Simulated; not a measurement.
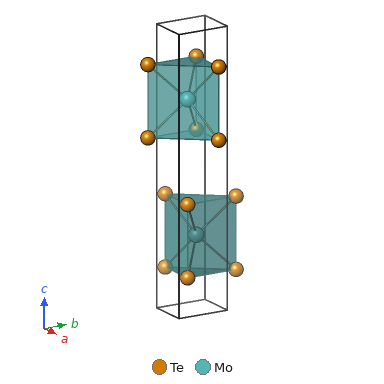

System: Te₂Mo, space group P6_3/mmc (No. 194). The picture shows the conventional cell.

The given structure:
```yaml
crystal:
  lattice:
    - [3.51820, 0.00000, 0.00000]
    - [-1.75910, 3.04685, 0.00000]
    - [0.00000, 0.00000, 13.97360]
  atoms:
    - { symbol: Te, position: [0.33333, 0.66667, 0.62100] }
    - { symbol: Te, position: [0.66667, 0.33333, 0.12100] }
    - { symbol: Te, position: [0.33333, 0.66667, 0.87900] }
    - { symbol: Te, position: [0.66667, 0.33333, 0.37900] }
    - { symbol: Mo, position: [0.33333, 0.66667, 0.25000] }
    - { symbol: Mo, position: [0.66667, 0.33333, 0.75000] }
```

How it was computed, with an electronic-structure code: volume and cell lengths of one structure relaxed by several density functionals; plane waves with PAW datasets, Γ-centred k mesh. All runs: no spin polarisation.

occupations Gaussian; smearing width 0.02 eV.

The space group named is that of the starting cell.

Describe the result: the volume by functional. The cases: PBE; LDA; PBE+D3(BJ).

LDA gives 23.97 Å³/atom, PBE+D3(BJ) 24.18 Å³/atom and PBE 27.98 Å³/atom.

| functional | volume (Å³/atom) | gap on the k mesh (eV) |
| --- | --- | --- |
| PBE | 27.98 | 1.015 |
| LDA | 23.97 | 0.693 |
| PBE+D3(BJ) | 24.18 | 0.653 |

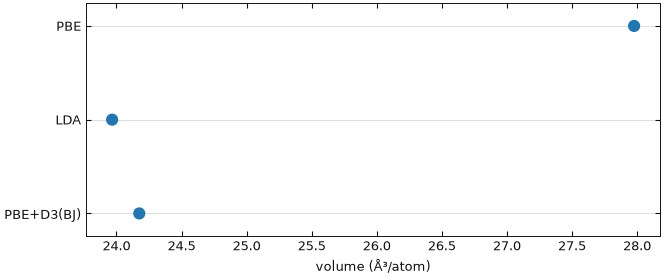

Caveats: a crossing between the sampled k points may be missed.

Wall-clock times with 6 atoms in the input, where recorded: LDA cell relaxation, 55 s on 2 threads of Arm Neoverse V2; PBE+D3(BJ) cell relaxation, 60 s on 2 threads of Arm Neoverse V1; PBE cell relaxation, 1.9 min on 2 threads of Arm Neoverse V2. Each time covers all that its run computed. The hosts were shared, so the times are rough. The program was a development build.
